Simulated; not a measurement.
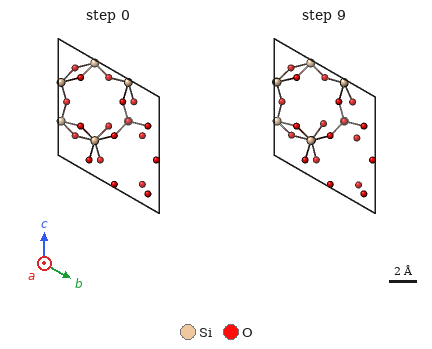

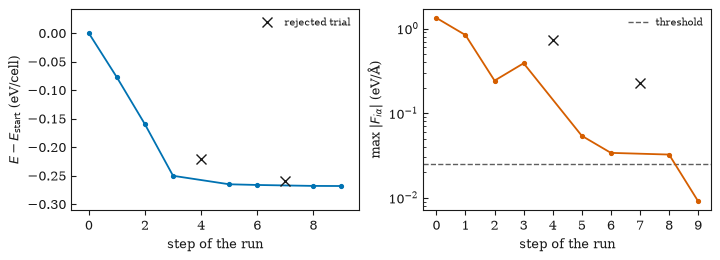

First and last geometry of a relaxation of a defect cell of composition Si$_{11}$O$_{24}$, with the history of the run. A ball-and-stick model of the cell of the calculation (origin shifted), seen along the a axis.

Case: Si vacancy (site f), charge +0, atoms relaxed at the host's cell.

Theory: DFT PBE, scalar-relativistic, plane waves, PAW. Settings: plane-wave cutoff 420 eV; k-point mesh 2 × 2 × 2; occupations gaussian; smearing width 0.01 eV; collinear spin; atoms relaxed in a fixed cell; force threshold 0.025 eV/Å; at most 45 steps.

> What do the curves and the structures tell?

It converged. Over 7 accepted moves (9 points after the start) the energy falls by 0.268 eV per cell of the calculation. Largest force component: 1.3 eV/Å at the start, 0.0091 eV/Å at the end. The line search rejected the trial steps at points 4, 7 of the run, counted from 0. The largest moves, 0.21 Å, are those of O atoms. By element the largest moves are O 0.21 Å, Si 0.06 Å. The lattice vectors keep their values. Near-neighbour distances that change, for instance: O–Si 1.615 → 1.675 Å, O–Si 1.624 → 1.657 Å. Among the angles between lasting bonds that change: O–Si–O 109.5° → 117.4°, O–Si–O 109.5° → 102.7°, Si–O–Si 180.0° → 175.9°.

```tsv
step	E − E(0), meV/atom	largest force component, eV/Å	note
0	0.00	1.3337	
1	-2.21	0.8363	
2	-4.57	0.2421	
3	-7.15	0.3885	
4	-6.32	0.7389	rejected
5	-7.57	0.0539	
6	-7.61	0.0339	
7	-7.39	0.2253	rejected
8	-7.65	0.0324	
9	-7.66	0.0091
```

Timing: the PBE relaxation behind this (35 atoms in its input) needed 70 s (wall time) on 4 threads (processor not recorded). The program was a development build.
